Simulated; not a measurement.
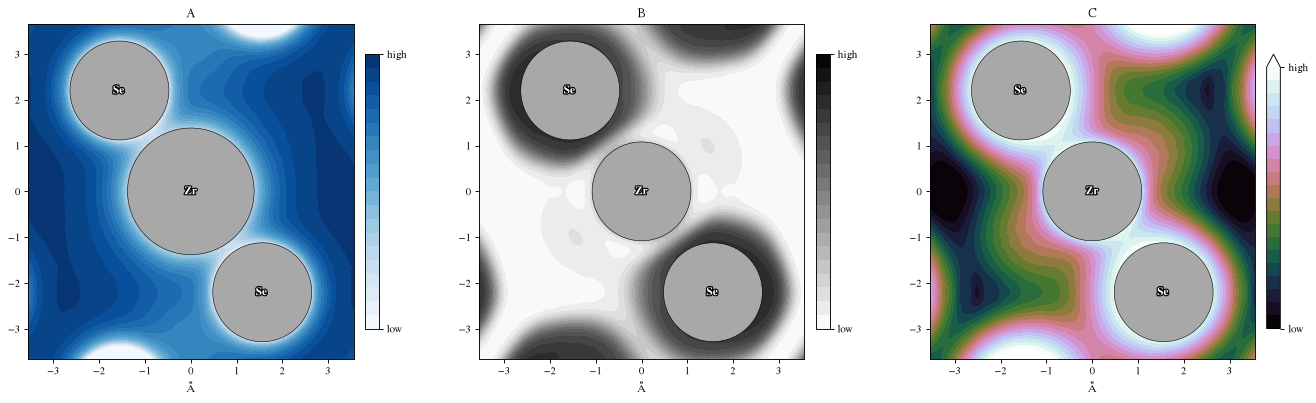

ZrSe2: 3 fields on the (110) plane of the conventional cell, with unlabelled colour scales. Grey discs cover the atomic cores.

Space group P-3m1.

The calculation used DFT, PAW plane waves, r2SCAN.

Q: Which field does each panel show? The fields are: electron localisation function, electrostatic potential energy of an electron and valence pseudo-density.

A: Panel A: electrostatic potential energy of an electron (low next to the atoms, rising into the space between them). Panel B: electron localisation function. Panel C: valence pseudo-density. From the grid: Zr–Se (2.70 Å): ρ is about 0.39 e/Å³ halfway; the ELF is about 0.45 at the midpoint.

Time and hardware: the run behind this (3 atoms in its input) took 26 s on 2 threads of AMD EPYC 9R45 (Zen 5), with a peak memory of 0.65 GiB. The host was shared, so the time is rough. The program was a development build.
